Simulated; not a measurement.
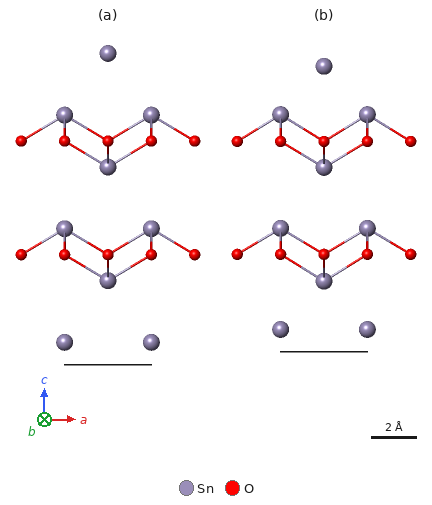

Left: a (0 0 1) slab of SnO as cut from the relaxed bulk. Right: the same structure after one change, at the same scale. Style: polyhedral. Shown: the 1 × 2 repeat of the cell, outlined in the plane, without the vacuum, along the b axis.

The calculation used DFT PBE, scalar-relativistic, plane waves, PAW. Settings: plane-wave cutoff 420 eV; occupations gaussian; no spin polarisation. The k-mesh is chosen for each cell (10×10×8, 9×9×1). Smearing widths differ between the runs.

The atoms of the slab are relaxed at the bulk's in-plane cell.

What does the change do?

Answer. The slab isn't stoichiometric; relaxing it gains 0.173 J/m². The top spacing, between the Sn and Sn planes, goes from 2.75 to 2.15 Å (−21.6 %), the bottom one (Sn to Sn) from 2.75 to 2.15 Å (−21.6 %). The cell doesn't change. The largest moves relative to the structure's centre, 0.57 Å, are those of Sn atoms. Largest moves by element: Sn 0.57 Å, O 0.02 Å. Among the bonded contacts that change: O–Sn 2.255 → 2.255 to 2.274 Å.

Limits of the set-up: without a dispersion correction the spacing of layers or molecules that only dispersion holds together is unreliable.

Wall-clock times, where recorded: PBE single point (2 runs, 4 to 10 atoms), 22 to 49 s each; PBE relaxation (10 atoms), 4.4 min. They ran on one thread of Intel Xeon Platinum 8259CL (Skylake/Cascade Lake) or virtual AMD Turin (Zen 5). Each time covers all that its run computed. The hosts were shared, and the program was a development build.
